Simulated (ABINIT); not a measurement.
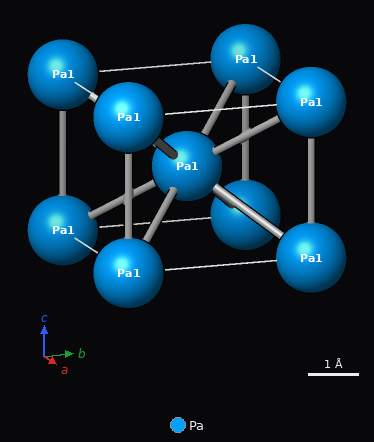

Figure 1. The input geometry (ball-and-stick view of the cell 2 times as large as that of the calculation, set on its symmetry axes, seen slightly off an axis; atoms are numbered from 1 in the order of the input). Near neighbours in the crystal (not all of them lie inside the picture): Pa has 10 Pa at 3.21 to 3.24 Å.

# Optical-spectrum calculation of Pa (part 1 of 2)

The run: optical-spectrum calculation of Pa (I4/mmm, 1 atom in the cell). Method and program: Kohn-Sham DFT of a periodic cell, LDA, PseudoDojo NC SR LDA v0.4.1 standard with unnamed-code NC actinides, no spin polarisation (ABINIT 10.8.3).

The structure derives from an entry of the Crystallography Open Database.

## What the program printed
```
.Version 10.8.3 of ABINIT
 DATASET    1 : space group I4/m m m (#139); Bravais tI (body-center tetrag.)
================================================================================
 Values of the parameters that define the memory need for DATASET  1.
     intxc =       0    ionmov =       0      iscf =       7    lmnmax =      12
     lnmax =      12     mgfft =      48  mpssoang =       4    mqgrid =    3001
     natom =       1  nloc_mem =       1    nspden =       1   nspinor =       1
    nsppol =       1      nsym =      16    n1xccc =    2501    ntypat =       1
    occopt =       3   xclevel =       1
       mpw =        4360          nfft =      110592          nkpt =         349
================================================================================
================================================================================

 DATASET    2 : space group I4/m m m (#139); Bravais tI (body-center tetrag.)
================================================================================
 Values of the parameters that define the memory need for DATASET  2.
     intxc =       0    ionmov =       0      iscf =      -3    lmnmax =      12
     lnmax =      12     mgfft =      48  mpssoang =       4    mqgrid =    3001
     natom =       1  nloc_mem =       1    nspden =       1   nspinor =       1
    nsppol =       1      nsym =      16    n1xccc =    2501    ntypat =       1
    occopt =       3   xclevel =       1
       mpw =        4360          nfft =      110592          nkpt =         349
================================================================================
================================================================================

 DATASET    3 : space group I4/m m m (#139); Bravais tI (body-center tetrag.)
================================================================================
 Values of the parameters that define the memory need for DATASET  3.
     intxc =       0    ionmov =       0      iscf =       7    lmnmax =      12
     lnmax =      12     mgfft =      48  mpssoang =       4    mqgrid =    3001
     natom =       1  nloc_mem =       1    nspden =       1   nspinor =       1
    nsppol =       1      nsym =      16    n1xccc =    2501    ntypat =       1
    occopt =       3   xclevel =       1
       mpw =        4360          nfft =      110592          nkpt =         349
================================================================================
================================================================================

--------------------------------------------------------------------------------
------------- Echo of variables that govern the present computation ------------
--------------------------------------------------------------------------------
 -outvars: echo values of preprocessed input variables --------
            acell      6.0718678083E+00  6.0718678083E+00  6.0718678083E+00 Bohr
              amu      2.31035900E+02
             ecut      6.60000000E+01 Hartree
           getden1          0
           getden2          1
           getden3          0
           getwfk1          0
           getwfk2          0
           getwfk3          2
             iscf1          7
             iscf2         -3
             iscf3          7
                       outvar_i_n : Printing only first  50 k-points.
              ixc           7
           jdtset        1    2    3
                       outvar_i_n : Printing only first  50 k-points.
         kptrlatt       16    0    0      0   16    0      0    0   16
          kptrlen      9.71498849E+01
            natom           1
            nband1         23
            nband2         28
            nband3         24
           nbdbuf1          0
           nbdbuf2          4
           nbdbuf3          0
           ndtset           3
            ngfft          48      48      48
             nkpt         349
            nstep1         80
            nstep2        120
            nstep3         80
             nsym          16
           ntypat           1
                       prtocc : prtvol=0, do not print more k-points.
                       prtocc : prtvol=0, do not print more k-points.
                       prtocc : prtvol=0, do not print more k-points.
           occopt           3
        optdriver1          0
        optdriver2          0
        optdriver3          8
           prtden1          1
           prtden2          0
           prtden3          1
        prtebands           0
           prteig           0
           prtevk1          0
           prtevk2          0
           prtevk3          1
            prtwf1          0
            prtwf2          1
            prtwf3          1
            rprim     -6.1078199320E-01  6.1078199320E-01  5.0387569270E-01
                       6.1078199320E-01 -6.1078199320E-01  5.0387569270E-01
                       6.1078199320E-01  6.1078199320E-01 -5.0387569270E-01
          spgroup         139
           tolvrs1     1.00000000E-12
           tolvrs2     0.00000000E+00
           tolvrs3     0.00000000E+00
           tolwfr1     0.00000000E+00
           tolwfr2     1.00000000E-12
           tolwfr3     0.00000000E+00
           tsmear      4.99790782E-03 Hartree
            typat      1
         wfk_task1          0
         wfk_task2          0
         wfk_task3          7
                       outvars : Printing only first  50 k-points.
            znucl       91.00000

================================================================================

 chkinp: Checking input parameters for consistency, jdtset=   1.

 chkinp: Checking input parameters for consistency, jdtset=   2.

 chkinp: Checking input parameters for consistency, jdtset=   3.

================================================================================
== DATASET  1 ==================================================================

--- !DatasetInfo
iteration_state: {dtset: 1, }
dimensions: {natom: 1, nkpt: 349, mband: 23, nsppol: 1, nspinor: 1, nspden: 1, mpw: 4360, }
cutoff_energies: {ecut:  66.0, pawecutdg:  -1.0, }
electrons: {nelect:   3.10000000E+01, charge:   0.00000000E+00, occopt:   3.00000000E+00, tsmear:   4.99790782E-03, }
meta: {optdriver: 0, ionmov: 0, optcell: 0, iscf: 7, paral_kgb: 0, }
...

 Exchange-correlation functional for the present dataset will be:
  LDA: Perdew-Wang 92 LSD fit to Ceperley-Alder data - ixc=7
  J.P.Perdew and Y.Wang, PRB 45, 13244 (1992)

 Real(R)+Recip(G) space primitive vectors, cartesian coordinates (Bohr,Bohr^-1):
 R(1)= -3.7085875  3.7085875  3.0594666  G(1)=  0.0000000  0.1348222  0.1634272
 R(2)=  3.7085875 -3.7085875  3.0594666  G(2)=  0.1348222  0.0000000  0.1634272
 R(3)=  3.7085875  3.7085875 -3.0594666  G(3)=  0.1348222  0.1348222  0.0000000
 Unit cell volume ucvol=  1.6831498E+02 bohr^3
 Angles (23,13,12)=  1.04707865E+02  1.04707865E+02  1.19486507E+02 degrees

 getcut: wavevector=  0.0000  0.0000  0.0000  ngfft=  48  48  48
         ecut(hartree)=     66.000   => boxcut(ratio)=   2.16172

--- Pseudopotential description ------------------------------------------------
- pspini: atom type   1  psp file is ./Pa.upf
  91.00000  31.00000                          znucl, zion, pspdat
12 -1012 3 -1 2501                            pspcod,pspxc,lmax,lloc,mmax
     nproj     3     3     2     4

   1.05044579E+03                                ecore*ucvol(ha*bohr**3)
--------------------------------------------------------------------------------

================================================================================

--- !BeginCycle
iteration_state: {dtset: 1, }
solver: {iscf: 7, nstep: 80, nline: 4, wfoptalg: 0, }
tolerances: {tolvrs: 1.00E-12, }
...

     iter   Etot(hartree)      deltaE(h)  residm     vres2
 ETOT  1  -469.78524826481    -4.698E+02 6.077E-01 1.769E+03
 ETOT  2  -469.83665035423    -5.140E-02 5.149E-01 2.659E+03
 ETOT  3  -470.08783740431    -2.512E-01 7.290E-02 7.216E+01
 ETOT  4  -470.09400924657    -6.172E-03 5.962E-02 9.449E+00
 ETOT  5  -470.09484519831    -8.360E-04 3.510E-02 1.548E-01
 ETOT  6  -470.09486296281    -1.776E-05 2.549E-02 7.289E-03
 ETOT  7  -470.09486439228    -1.429E-06 3.297E-02 2.932E-04
 ETOT  8  -470.09486457556    -1.833E-07 7.731E-03 1.464E-06
 ETOT  9  -470.09486461478    -3.922E-08 6.566E-03 3.550E-06
 ETOT 10  -470.09486462646    -1.168E-08 3.511E-03 4.877E-08
 ETOT 11  -470.09486463007    -3.608E-09 1.549E-03 6.690E-09
 ETOT 12  -470.09486463128    -1.212E-09 1.031E-03 8.440E-12
 ETOT 13  -470.09486463170    -4.181E-10 7.681E-04 4.262E-10
 ETOT 14  -470.09486463183    -1.272E-10 6.556E-04 7.359E-11
 ETOT 15  -470.09486463191    -8.396E-11 6.928E-04 1.011E-10
 ETOT 16  -470.09486463190     1.143E-11 6.603E-04 1.244E-11
 ETOT 17  -470.09486463193    -3.291E-11 5.478E-04 1.517E-12
 ETOT 18  -470.09486463195    -1.347E-11 8.835E-04 3.888E-12
 ETOT 19  -470.09486463193     1.654E-11 9.324E-04 6.440E-14

 At SCF step   19       vres2   =  6.44E-14 < tolvrs=  1.00E-12 =>converged.

 Cartesian components of stress tensor (hartree/bohr^3)
  sigma(1 1)=  2.20324879E-04  sigma(3 2)=  0.00000000E+00
  sigma(2 2)=  2.20324879E-04  sigma(3 1)=  0.00000000E+00
  sigma(3 3)=  3.35753780E-04  sigma(2 1)=  0.00000000E+00

--- !ResultsGS
iteration_state: {dtset: 1, }
comment   : Summary of ground state results
lattice_vectors:
- [ -3.7085875,   3.7085875,   3.0594666, ]
- [  3.7085875,  -3.7085875,   3.0594666, ]
- [  3.7085875,   3.7085875,  -3.0594666, ]
lattice_lengths: [   6.07187,    6.07187,    6.07187, ]
lattice_angles: [104.708, 104.708, 119.487, ] # degrees, (23, 13, 12)
lattice_volume:   1.6831498E+02
convergence: {deltae:  1.654E-11, res2:  6.440E-14, residm:  9.324E-04, diffor: null, }
etotal    :  -4.70094865E+02
entropy   :   0.00000000E+00
fermie    :   7.10812131E-01
cartesian_stress_tensor: # hartree/bohr^3
- [  2.20324879E-04,   0.00000000E+00,   0.00000000E+00, ]
- [  0.00000000E+00,   2.20324879E-04,   0.00000000E+00, ]
- [  0.00000000E+00,   0.00000000E+00,   3.35753780E-04, ]
pressure_GPa:  -7.6142E+00
xred      :
- [  0.0000E+00,   0.0000E+00,   0.0000E+00, Pa]
cartesian_forces: # hartree/bohr
- [  0.00000000E+00,   0.00000000E+00,   0.00000000E+00, ]
force_length_stats: {min:   0.00000000E+00, max:   0.00000000E+00, mean:   0.00000000E+00, }
...

 Integrated electronic density in atomic spheres:
 ------------------------------------------------
 Atom  Sphere_radius  Integrated_density
    1        2.00000         25.01559956
================================================================================

 ----iterations are completed or convergence reached----

 Mean square residual over all n,k,spin=   58.408E-08; max=  93.236E-05
 reduced coordinates (array xred) for    1 atoms
       0.000000000000      0.000000000000      0.000000000000
 rms dE/dt=  8.9249E-30; max dE/dt=  0.0000E+00; dE/dt below (all hartree)
    1      -0.000000000000     -0.000000000000     -0.000000000000
```

The ABINIT run behind this took 40 min on 4 MPI ranks of AMD EPYC 7571. The host was shared with other jobs.
